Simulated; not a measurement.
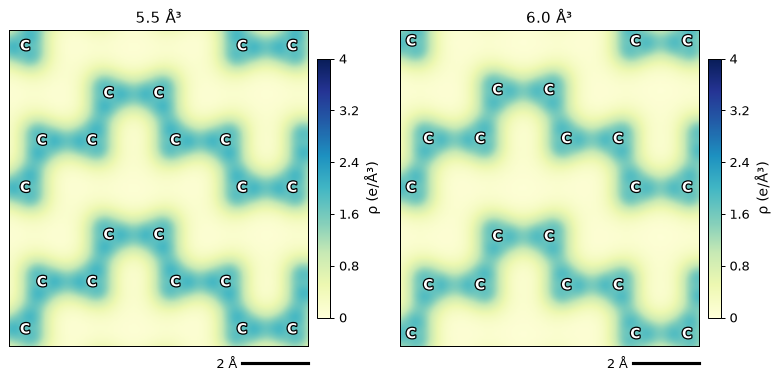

C. The valence electron density of cells scaled evenly to different volumes (given per atom above each panel), on the (110) plane of each (indices in the axes of the cell below), at one length scale and on one colour scale.

These are results of Kohn-Sham DFT of a periodic cell, r2SCAN with D3(BJ), built-in PAW, not measurements.

The density is the valence pseudo-density of a PAW calculation; it isn't the true density close to the nuclei.

The largest cell:

```cif
data_structure
_symmetry_space_group_name_H-M 'P 1'
_symmetry_Int_Tables_number 1
_cell_length_a 2.5716
_cell_length_b 2.5716
_cell_length_c 8.3987
_cell_angle_alpha 90.000
_cell_angle_beta 90.000
_cell_angle_gamma 120.000
_cell_volume 48.10
loop_
_atom_site_label
_atom_site_type_symbol
_atom_site_fract_x
_atom_site_fract_y
_atom_site_fract_z
_atom_site_occupancy
C1 C 0.66667 0.33333 0.84375 1
C2 C 0.33333 0.66667 0.34375 1
C3 C 0.66667 0.33333 0.65625 1
C4 C 0.33333 0.66667 0.15625 1
C5 C 0.00000 0.00000 0.90625 1
C6 C 0.00000 0.00000 0.40625 1
C7 C 0.00000 0.00000 0.59375 1
C8 C 0.00000 0.00000 0.09375 1
```

| volume (Å³/atom) | C–C contact in the plane (Å) | ρ at its midpoint (e/Å³) | pressure (GPa) | gap on the mesh (eV) | 
| --- | --- | --- | --- | --- |
| 5.45 | 1.524 | 1.721 | 14.8 | 4.75 | 
| 5.90 | 1.565 | ? | ? | ? | 
| 6.01 | 1.575 | 1.559 | −27.4 | 4.49 | 

> What values belong in the row with question marks?

Over the known rows ln ρ falls by 1.94 per Å of C–C distance (the line through the two), which gives 1.590 e/Å³ at 1.565 Å; the calculation gives 1.588 e/Å³. For the pressure, a straight line in volume between the neighbouring rows gives −19.1 GPa; the calculation gives −20.5, lower because pressure rises ever faster on compression. For the gap on the mesh, a straight line in volume between the neighbouring rows gives 4.54 eV; the calculation gives 4.54.

Timing: 3 timed runs behind this (r2SCAN+D3(BJ) single point; inputs of 8 atoms) took 3.8 to 4.7 s of wall time each, on 2 threads of Arm Neoverse V2. Launch command: `dft run input.yaml --threads 2 --pin off --max-ram 5120MiB --backend cpu --events-out ev --progress --plain --runs-dir out`. The hosts were shared, and the program was a development build.
